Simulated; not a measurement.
Given this structure:

```yaml
crystal:
  lattice:
    - [2.85288, 0.00000, 0.00000]
    - [-1.42644, 2.47067, 0.00000]
    - [0.00000, 0.00000, 14.66822]
  atoms:
    - { symbol: W, position: [0.00000, 0.00000, 0.00000] }
    - { symbol: N, position: [0.33333, 0.66667, 0.92482] }
    - { symbol: N, position: [0.00000, 0.00000, 0.74184] }
    - { symbol: W, position: [0.66667, 0.33333, 0.33333] }
    - { symbol: N, position: [0.00000, 0.00000, 0.25816] }
    - { symbol: N, position: [0.66667, 0.33333, 0.07518] }
    - { symbol: W, position: [0.33333, 0.66667, 0.66667] }
    - { symbol: N, position: [0.66667, 0.33333, 0.59149] }
    - { symbol: N, position: [0.33333, 0.66667, 0.40851] }
```

Say what kind of structure these coordinates give.

Answer. It has the composition WN₂. The lattice is rhombohedral (trigonal R) and the space group R-3m (No. 166). Atoms per cell: 9 (3 W, 6 N). W is linked to six W and six N (2.85 Å to W, 1.98 Å to N). Each N atom is coordinated by three W in a trigonal pyramidal arrangement at 1.98 Å. The contacts within bonding distance build WN2 layers parallel to (001).

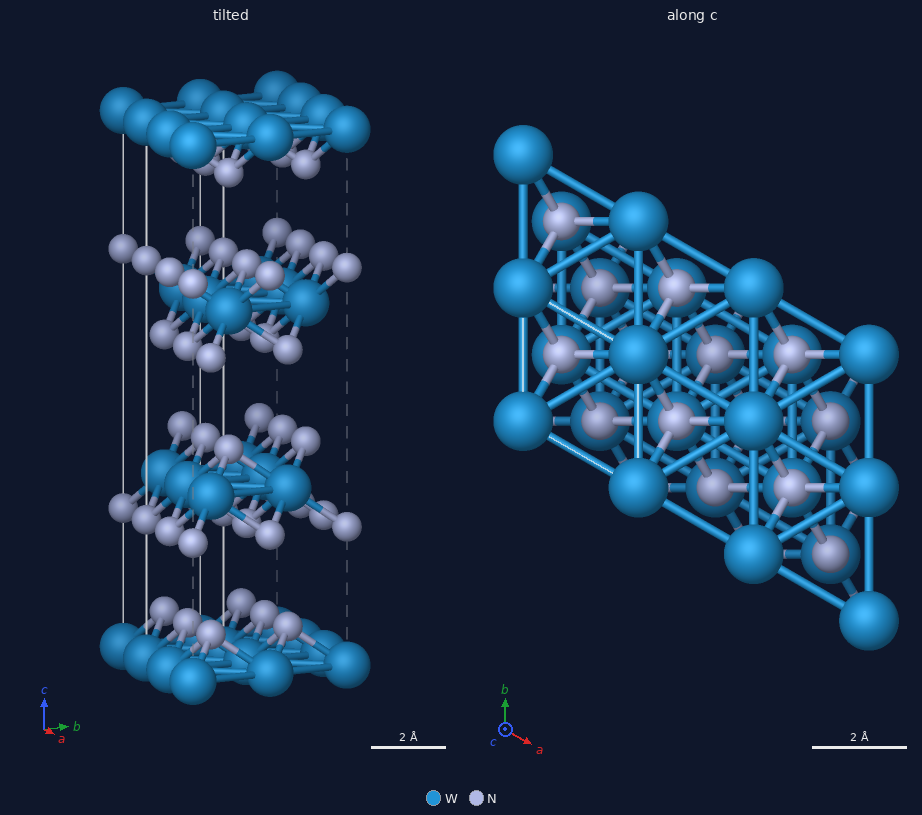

This ball-and-stick model is shown slightly off an axis and along the c axis. The solid frame is a single conventional unit cell within a 3×2×1 block.

Provenance: a structure based on an entry of the Crystallography Open Database. The cell was then strained or its atoms displaced on purpose. It was the input of a calculation with the program.

At this level of theory the run's own cell isn't at rest (compressed, at 23 GPa), so its distances can differ from those at equilibrium, the more so the softer the solid.

Run time: the HSE06 single point behind this (3 atoms in its input) took 41 s on 4 threads of Arm Neoverse V1, with a peak memory of 1.2 GiB. The command was `dft run input.yaml --threads 4 --pin off --max-ram 4608MiB --backend cpu --events-out ev --progress --plain --runs-dir out`. The host was shared, and the program was a development build.
